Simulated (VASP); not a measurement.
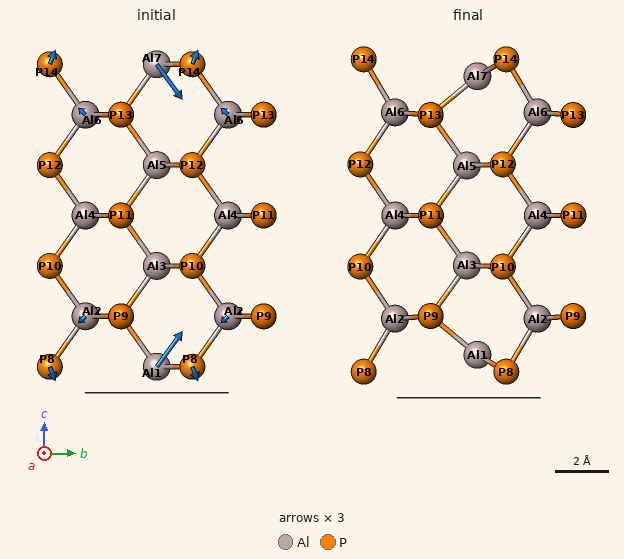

The structure of a slab of composition AlP before (left) and after (right) a relaxation, at one scale. The blue arrows give the displacements, 3 times their true length.

A ball-and-stick model of the cell of the calculation, outlined in the plane, without the vacuum, seen along the a axis.

The run lets the atoms move in a fixed cell.

These are results of VASP, Kohn-Sham DFT of a periodic cell, PBEsol, VASP PAW PBE potentials, recommended, not measurements.

The input:
```
ALGO = Normal ; DIPOL = 0.5 0.5 0.500
EDIFF = 1E-6 ; EDIFFG = -0.02
ENCUT = 520 ; GGA = PS
IBRION = 2 ; IDIPOL = 3
ISIF = 2 ; ISMEAR = 0
KPAR = 4 ; LASPH = T
LCHARG = F ; LDIPOL = T
LREAL = F ; LWAVE = F
NELM = 80 ; NSW = 80
PREC = Accurate ; SIGMA = 0.03
```

Launched with:
```bash
cat potpaw_PBE.64/Al/POTCAR potpaw_PBE.64/P/POTCAR > POTCAR
mpirun -np 4 vasp_std > vasp.out
```

> Summarise the run.

The largest moves relative to the structure's centre, 0.57 Å, are those of Al1 and Al7. Al7 goes at 36° to the normal (−c side). By element the largest moves are Al 0.57 Å, P 0.20 Å. The cell doesn't change. Among the contacts that change: Al1–P8 2.369 → 2.321 Å, Al1–P9 2.369 → 2.331 Å, Al2–P10 2.369 → 2.400 Å, Al3–P10 2.369 → 2.378 Å. Among the angles between lasting bonds that change: Al6–P14–Al7 109.5° → 90.1°, Al5–P13–Al7 109.5° → 94.1°, P13–Al7–P14 109.5° → 123.0°. The energy falls by 1.406 eV per cell of the calculation in 19 geometry steps. The largest force component goes from 1.5 to 0.011 eV/Å.

Time and hardware: the PBEsol relaxation behind this (14 atoms in its input) took 31 min (wall time) on 4 MPI ranks of Intel Xeon Platinum 8488C (Sapphire Rapids). The host was shared with other jobs.
